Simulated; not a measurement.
Here is a crystal structure:

```
CELL_PARAMETERS angstrom
5.87321 0.00000 0.00000
0.00000 5.87321 0.00000
0.00000 0.00000 5.87321
ATOMIC_POSITIONS crystal
Al 0.25000 0.75000 0.75000
Al 0.25000 0.25000 0.75000
Au 0.00000 0.00000 0.00000
Al 0.25000 0.25000 0.25000
Al 0.25000 0.75000 0.25000
Au 0.00000 0.50000 0.50000
Al 0.75000 0.75000 0.25000
Al 0.75000 0.25000 0.25000
Au 0.50000 0.00000 0.50000
Al 0.75000 0.25000 0.75000
Al 0.75000 0.75000 0.75000
Au 0.50000 0.50000 0.00000
```

What crystal do these data define?

Formula: Al2Au. Space group: Fm-3m (No. 225). Lattice: face-centred cubic. Its structure type: fluorite (CaF₂ type). The cell comprises 4 formula units: 8 Al, 4 Au. Al bonds to four Au in a tetrahedral arrangement at 2.54 Å. Au bonds to eight Al in a cubic arrangement at 2.54 Å. The bonds build a three-dimensional framework.

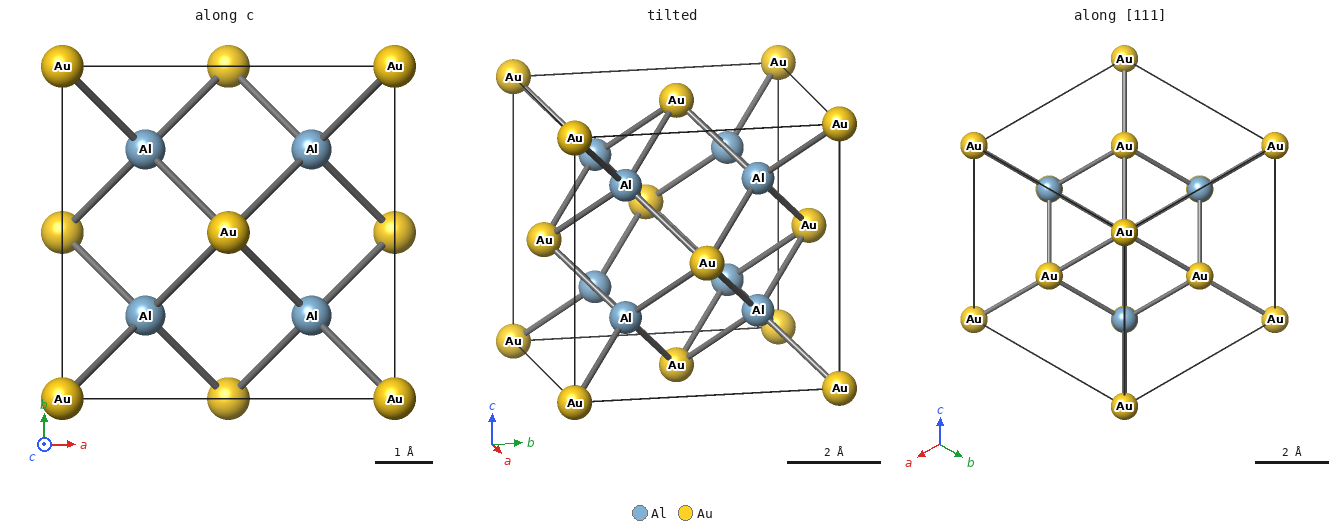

We look at a ball-and-stick model of the crystal along the c axis, slightly off an axis and along [111]. One conventional unit cell is framed, with atoms on its boundary repeated.

Origin of the cell: a structure based on an entry of the Crystallography Open Database. The cell was then strained or its atoms displaced on purpose. The program was used for an electronic-structure calculation on it.

At this level of theory the run's own cell isn't at rest (compressed, at 12 GPa), so its distances can differ from those at equilibrium, the more so the softer the solid.

Cost: the PBE single point behind this (3 atoms in its input) took 3.8 s of wall time on one thread of Intel Xeon Platinum 8375C (Ice Lake). The command was `dft run input.yaml --threads 1 --pin off --max-ram 2560MiB --backend cpu --events-out ev --progress --plain --runs-dir out`. The host was shared, so the time is rough. The program was a development build.
